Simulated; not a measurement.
CuW7O24 (cell with a defect)

Input file:

```
crystal:
  lattice:
    - [0.0, 7.6522618685, 0.0]
    - [-7.6522618685, 3.8261309343, 0.0]
    - [0.0, 3.8261309343, 7.6522618685]
  atoms:
    - { symbol: Cu, position: [0.5, 0.5, 0.5], spin: 2.0 }
    - { symbol: W, position: [0.25, 0.5, 0.0] }
    - { symbol: W, position: [0.0, 0.5, 0.5] }
    - { symbol: W, position: [0.75, 0.5, 0.0] }
    - { symbol: W, position: [0.25, 1.0, 0.5] }
    - { symbol: W, position: [0.75, 1.0, 0.5] }
    - { symbol: W, position: [0.5, 1.0, 0.0] }
    - { symbol: W, position: [0.0, 1.0, 0.0] }
    - { symbol: O, position: [0.375, 0.0, 0.25] }
    - { symbol: O, position: [0.125, 0.0, 0.75] }
    - { symbol: O, position: [0.875, 0.0, 0.25] }
    - { symbol: O, position: [0.625, 0.0, 0.75] }
    - { symbol: O, position: [0.125, 0.5, 0.25] }
    - { symbol: O, position: [0.625, 0.5, 0.25] }
    - { symbol: O, position: [0.375, 0.5, 0.75] }
    - { symbol: O, position: [0.875, 0.5, 0.75] }
    - { symbol: O, position: [0.75, 0.0, 0.0] }
    - { symbol: O, position: [0.5, 0.0, 0.5] }
    - { symbol: O, position: [0.25, 0.0, 0.0] }
    - { symbol: O, position: [0.0, 0.0, 0.5] }
    - { symbol: O, position: [0.5, 0.5, 0.0] }
    - { symbol: O, position: [0.0, 0.5, 0.0] }
    - { symbol: O, position: [0.75, 0.5, 0.5] }
    - { symbol: O, position: [0.25, 0.5, 0.5] }
    - { symbol: O, position: [0.625, 0.25, 0.5] }
    - { symbol: O, position: [0.375, 0.25, 0.0] }
    - { symbol: O, position: [0.125, 0.25, 0.5] }
    - { symbol: O, position: [0.875, 0.25, 0.0] }
    - { symbol: O, position: [0.375, 0.75, 0.5] }
    - { symbol: O, position: [0.875, 0.75, 0.5] }
    - { symbol: O, position: [0.625, 0.75, 0.0] }
    - { symbol: O, position: [0.125, 0.75, 0.0] }
  host:
    lattice:
      - [3.8261309343, 0.0, 0.0]
      - [0.0, 3.8261309343, 0.0]
      - [0.0, 0.0, 3.8261309343]
    atoms:
      - { symbol: W, position: [0.0, 0.0, 0.0] }
      - { symbol: O, position: [0.0, 0.0, 0.5] }
      - { symbol: O, position: [0.0, 0.5, 0.0] }
      - { symbol: O, position: [0.5, 0.0, 0.0] }
basis:
  ecutwfc: 420
  xc_grid: 2
kpoints:
  mp_grid: { grid: [2, 2, 2], shift: [0.0, 0.0, 0.0] }
hamiltonian:
  xc: pbe
scf:
  occupations: { method: gaussian, width: 0.01 }
output:
  forces: true
  stress: false
  eigenvalues: true
  populations: true
  charged_corrections: { defect_position: [0.5, 0.5, 0.5] }
  write_density: true
  write_potential: true
  elf: true
  volumetric_format: npy
magnetization:
  spin_polarized: true
relax:
  adjacent_minimum: "off"
  f_tol: 0.025
  max_steps: 45
```

Run with:

```sh
dft run input.yaml --threads 4 --pin off --max-ram 10240MiB --backend cpu --events-out ev --progress --plain --runs-dir out
```

The fields are those of the run's last geometry, not of the input's.

Spin-polarised.

Level of theory: DFT PBE, scalar-relativistic, plane waves, PAW.

**Predict the valence pseudo-density, electron localisation function and spin density between the atoms.**

W–O (1.86 Å): ρ is about 1.3 e/Å³ halfway; the ELF peaks at about 0.75 in the valence shell of O, 0.5 Å from its nucleus, and drops to about 0.25 between the two atoms.
W–O (1.91 Å): ρ is about 1.1 e/Å³ halfway; the ELF peaks at about 0.85 in the valence shell of O, 0.6 Å from its nucleus, and drops to about 0.25 between the two atoms.
Cu–O (1.97 Å): ρ at the midpoint is about 0.6 e/Å³; the ELF peaks at about 0.85 in the valence shell of O, 0.6 Å from its nucleus, and is about 0.20 at the midpoint (no shared electron pair shows on this line).
The largest spin moments sit on Cu: +0.6 μB in one cell of 32 atoms, with smaller moments on other sites: O (up to +0.21 μB): with much of the spin spread outside that site. The cell of the calculation (32 atoms) carries 2.9 μB of net spin moment.

**Does the calculation make it a metal, or give it a gap?**

It is gapless in this calculation (a metal or semimetal).

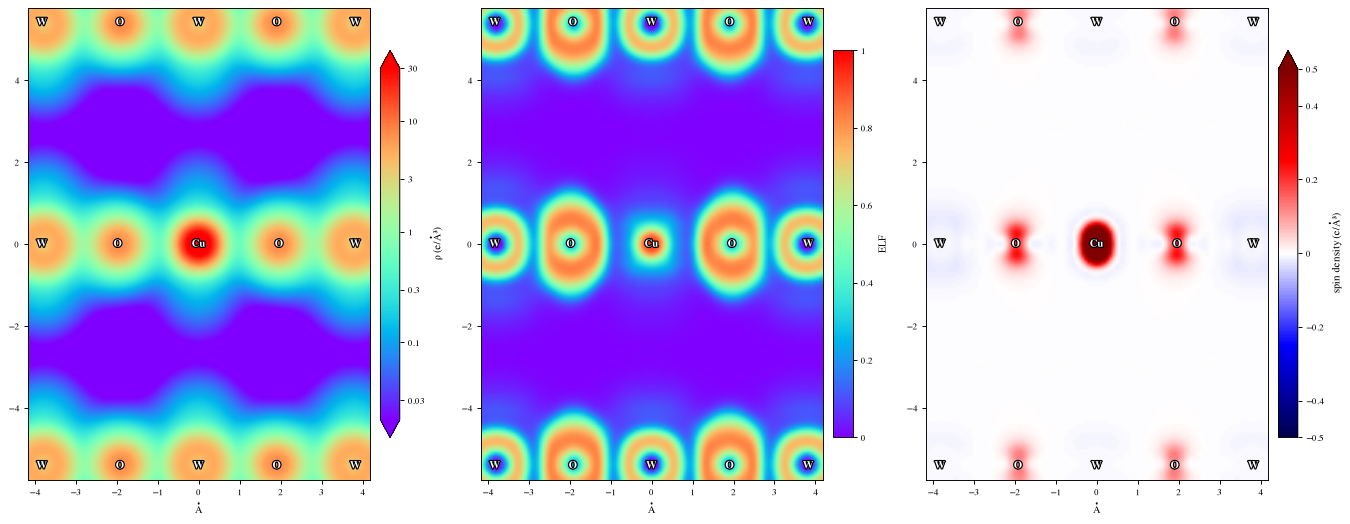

Computed valence pseudo-density, electron localisation function and spin density on the (011) plane of the calculation cell, in this order. 

A run of the PBE relaxation behind this (32 atoms in its input) needed 3.7 min on 4 threads of Arm Neoverse V2, with a peak memory of 1.7 GiB. The machine was shared, so the time is rough. The program was a development build.
